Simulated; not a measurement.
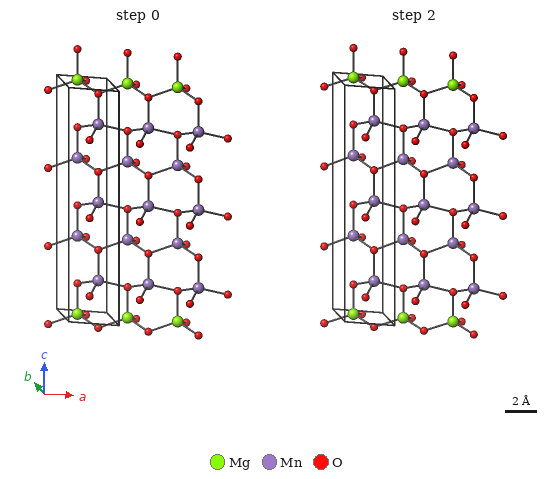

The structure of solid MgMn$_{5}$O$_{6}$ (set up in P3m1) before (left) and after (right) a relaxation, at one scale.

A ball-and-stick model of the cell of the calculation, repeated 3 × 1 × 1 with one cell outlined, seen slightly off an axis.

Case: superlattice of 1 and 5 planes along [0 0 1].

Computed with an electronic-structure code, DFT PBE, scalar-relativistic, plane waves, PAW. Settings: plane-wave cutoff 420 eV; k-point mesh 12 × 12 × 4; occupations gaussian; smearing width 0.1 eV; collinear spin; cell and atoms relaxed; force threshold 0.01 eV/Å; at most 45 steps.

**Summarise the run.**

The run was cut off at its time limit before it had confirmed the relaxation, so the last structure need not be the relaxed one. The largest moves relative to the cell, 0.10 Å, are those of O and Mn atoms. By element the largest moves are O 0.10 Å, Mn 0.10 Å. Mg stays in place. Cell: a = b 3.434 → 3.416 Å (−0.5 %), c 15.905 → 16.066 Å (+1.0 %). Volume −0.1 %. Among the contacts that change: Mg–O 2.080 → 2.003 Å, Mg–O 2.063 → 2.036 Å, Mn–O 2.080 → 2.102 Å, Mn–O 2.080 → 2.070 Å. The space group stays P3m1 (No. 156). Over 2 geometry steps the energy falls by 58.3 meV per cell of the calculation. Largest force component: 0.54 eV/Å at the start, 0.076 eV/Å at the end. Pressure: 0.08 GPa at the start and 0.01 GPa at the end.

The PBE cell relaxation behind this (12 atoms in its input) was stopped at its time limit after 17 min of wall time on 2 threads of Intel Xeon Platinum 8259CL (Skylake/Cascade Lake), with a peak memory of 1.5 GiB. The command was `dft run input.yaml --threads 2 --pin off --max-ram 5120MiB --backend cpu --events-out ev --progress --plain --runs-dir out`. The host was shared, and the program was a development build.
